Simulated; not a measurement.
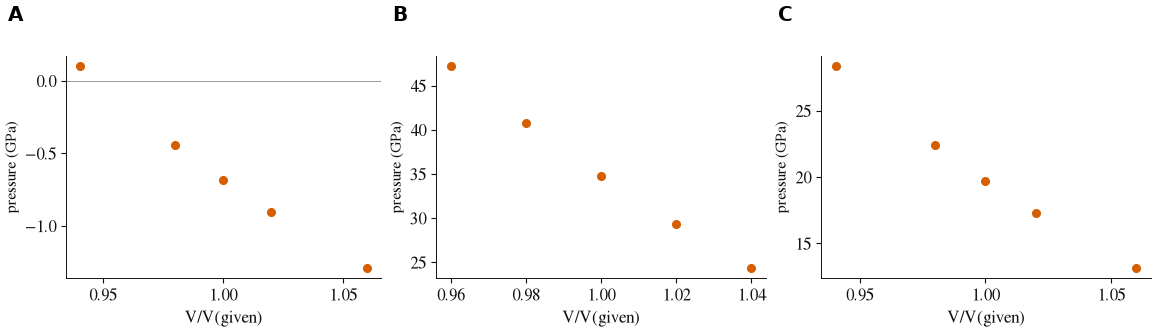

Each panel shows the pressure against V/V(given) for one of these solids: InTe, Fm-3m (No. 225), 24.0 Å³/atom; Li, P6_3/mmc (No. 194), 21.3 Å³/atom; ZrB, Fm-3m (No. 225), 12.6 Å³/atom.

Method: periodic Kohn-Sham DFT of a crystal at fixed atoms, scaled to the stated factor times the given cell; pressure positive in compression, energy less spherical unpolarised free atoms. Level: PBE.

**Which panel belongs to which solid?**

A is Li (pressure from −1.291 GPa to 0.102 GPa); B is ZrB (pressure from 24.3 GPa to 47.2 GPa); C is InTe (pressure from 13.1 GPa to 28.4 GPa).

For InTe, limits of the calculation: no spin-orbit coupling on heavy atoms; the volumes run don't bracket the minimum of the energy, so any equilibrium value is extrapolated.

For Li, limits of the calculation: the atomic fractions, and in a volume scan the shape, are frozen while scaling, which makes layered, chain and framework solids too stiff.

For ZrB, limits of the calculation: the volumes run don't bracket the minimum of the energy, so any equilibrium value is extrapolated.

Cost: 15 timed runs behind this (inputs of 2 atoms) needed 1.5 to 57 s of wall time each (median 2.9 s), on one thread (processor not recorded). The program was a development build.
